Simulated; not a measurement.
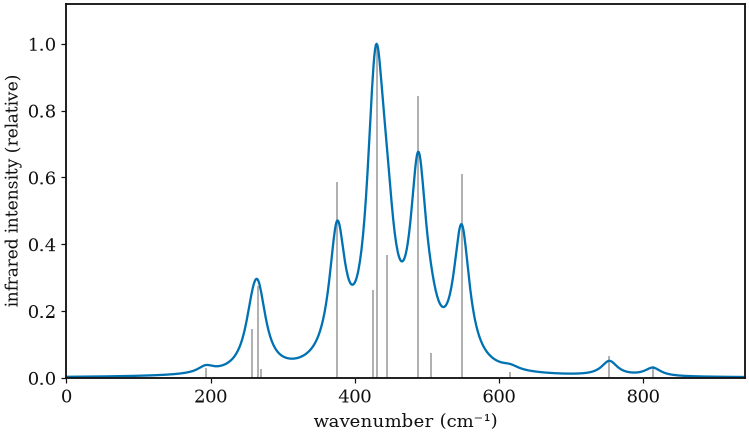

The plot gives the computed infrared spectrum of the zone-centre phonons. Lines are broadened by Lorentzians of 27 cm⁻¹ full width; the spectrum is scaled to its strongest line. These are zero-field (TO) frequencies; inactive modes don't show.

Method: perturbation theory at the zone centre of a relaxed insulator, optical modes (intensities summed over a level), dielectric tensors and Born charges, a negative frequency is imaginary, spin-unpolarised plane waves. Level: PBEsol.

For which of these solids was it computed?
A. CdSe, P6_3mc (No. 186), 28.1 Å³/atom
B. LiO, P6_3/mmc (No. 194), 8.0 Å³/atom
C. TaNO, P2_1/c (No. 14), 10.6 Å³/atom

Answer. C, TaNO: strongest line at 430.2, highest clear line at 753.3 cm⁻¹. The others give: LiO, strongest line at 510.2, highest clear line at 510.2 cm⁻¹; CdSe, strongest line at 167.6, highest clear line at 167.6 cm⁻¹.

For CdSe, limits of the calculation: response not fully shown to be converged on the k mesh.

For TaNO, limits of the calculation: response not fully shown to be converged on the k mesh.

Timing: 3 timed runs behind this (PBEsol phonon) took 50 s to 6.3 min of wall time each, on 4 threads of various AMD EPYC and Intel Xeon processors. Launch command: `dft run input.yaml --threads 4 --pin off --max-ram 7372MiB --backend cpu --events-out ev --progress --plain --runs-dir out`. The hosts were shared, and the program was a development build.
